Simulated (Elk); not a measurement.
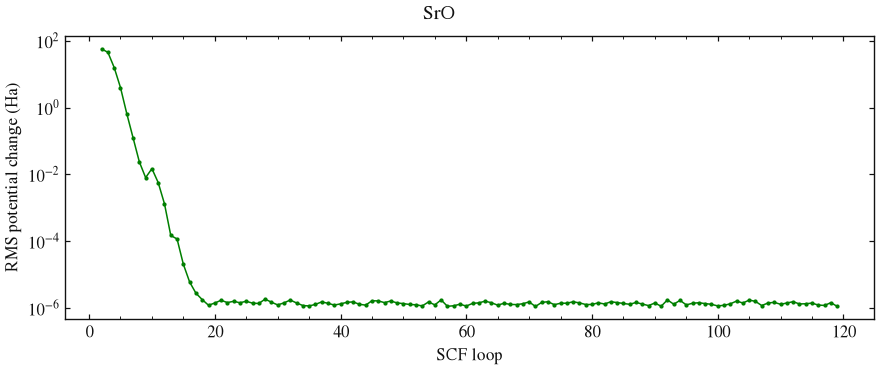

The plot shows the SCF loops of a calculation: RMS potential change. The target for the potential change is 10⁻⁶ Ha, and the program also tests an averaged energy change.

SrO (Fm-3m, 2 atoms in the cell); DFT, PBE, all-electron APW+lo, non-relativistic limit (speed of light scaled up) (Elk 11.2.3, patched build); R·Gmax 8, smearing of 0.014 eV, 9×9×9 k-mesh.

**Was self-consistency reached?**

It did not converge: it stopped after 120 loops. The potential change stalls around 10⁻⁶ from about step 18 on.

**What is the potential change at the start and at the end?**

It starts near 60 and ends near 10⁻⁶ Ha.

The Elk run behind this (2 atoms in its input) lasted 2.5 min of wall time on one thread (processor not recorded).
